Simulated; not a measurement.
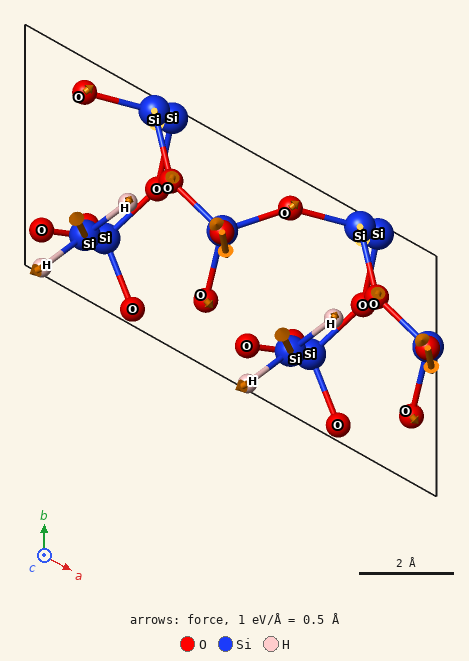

Starting geometry of a slab of composition Si5H2O9 (cut from the I-42d phase) with the computed forces as orange arrows. Style: ball-and-stick. Shown: the 2 × 1 repeat of the cell, outlined in the plane, without the vacuum (origin shifted), along the c axis.

Case: SiH2 put at a hollow O-O-O site. The slab is the (1 0 1) face of SiO2 with SiH2 on it. 6 atoms are held fixed.

Theory: DFT PBE, scalar-relativistic, plane waves, PAW.

Input
```yaml
crystal:
  lattice:
    - [5.0267386138, 0.0, 0.0]
    - [-2.5133693069, 4.4641491898, 0.0]
    - [0.0, 0.0, 28.2728652012]
  atoms:
    - { symbol: O, position: [0.2311027589, 0.6462280592, 0.3006416201] }
    - { symbol: Si, position: [0.3169824474, 0.6339648948, 0.355743153] }
    - { symbol: O, position: [0.4524392955, 0.4048785911, 0.3605904317] }
    - { symbol: O, position: [0.573616524, 0.9632105066, 0.3741103305] }
    - { symbol: O, position: [0.0107712111, 0.5215424222, 0.3876302294] }
    - { symbol: Si, position: [0.6462280592, 0.2924561185, 0.3924775082] }
    - { symbol: O, position: [0.5521177759, 0.2778488421, 0.4476378566] }
    - { symbol: Si, position: [0.5584446433, 0.2804433784, 0.5051443715] }
    - { symbol: O, position: [0.6393525863, 0.0275175889, 0.5233654552] }
    - { symbol: O, position: [0.8087016225, 0.6137134089, 0.5226318016] }
    - { symbol: O, position: [0.2198428034, 0.1945117078, 0.5235037808] }
    - { symbol: Si, position: [0.8894225455, 0.9410072185, 0.5444224068] }
    - { symbol: O, position: [0.88737939, 0.9346414187, 0.6015616203] }
    - { symbol: Si, position: [0.2207127234, 0.6013080854, 0.567606802] }
    - { symbol: H, position: [0.4300295407, 0.8372664777, 0.6017095153] }
    - { symbol: H, position: [0.011395906, 0.3653496931, 0.6017095153] }
basis:
  ecutwfc: 420
kpoints:
  mp_grid: { grid: [6, 6, 1] }
hamiltonian:
  xc: pbe
scf:
  occupations: { method: gaussian, width: 0.05 }
output:
  forces: true
  eigenvalues: true
  write_density: true
  write_potential: true
  elf: true
  volumetric_format: npy
relax:
  adjacent_minimum: "off"
  f_tol: 0.03
  max_steps: 70
  constraints: [{ sites: [0, 1, 2, 3, 4, 5] }]
efield:
  axis: 3
  dipole_correction: true
  ramp_width: 0.04
```

Launched with:
```bash
dft run input.yaml --threads 4 --pin off --max-ram 10240MiB --backend cpu --events-out ev --progress --plain --runs-dir out
```

> What follows when this structure is relaxed?

It isn't relaxed: the largest force vector, on Si12, is 3.19 eV/Å. The final displacements have little in common with the starting forces (cosine between the two patterns 0.17). The atom that moves furthest is H15 (4.18 Å at 56° to the normal (+c side)). Largest moves by element: H 4.18 Å, Si 3.85 Å, O 0.67 Å. The cell stays as it was. Near-neighbour distances that change, for instance: O11–Si14 2.427 → 6.281 Å, Si12–Si14 3.003 → 5.940 Å, Si12–Si14 (another image) 3.020 → 5.902 Å, O13–Si14 3.075 → 1.624 Å. New near contacts form, among them: O13–Si14 (3.07 → 1.62 Å). Bond angles that change, for instance: H15–Si14–H16 100.0° → 113.2°, Si6–O7–Si8 163.3° → 170.3°, O10–Si12–O11 108.7° → 115.2°. Over 50 accepted moves (55 points after the start) the energy falls by 4.503 eV per cell of the calculation. Largest force component left free by the constraints: 3.2 eV/Å at the start, 0.013 eV/Å at the end. The line search rejected the trial steps at points 39, 50, 52 of the run, counted from 0. 2 steps only repeated the SCF at the same geometry. The forces were under the threshold at step 33 (counted from 0), but the run went on from there. Cost: 32 min on 4 threads of Arm Neoverse V2, with other jobs on the host, peak memory 1.5 GiB.

Limits of the set-up: the periodic images lie only 5.0 Å apart, so the values are limited by the cell's size.
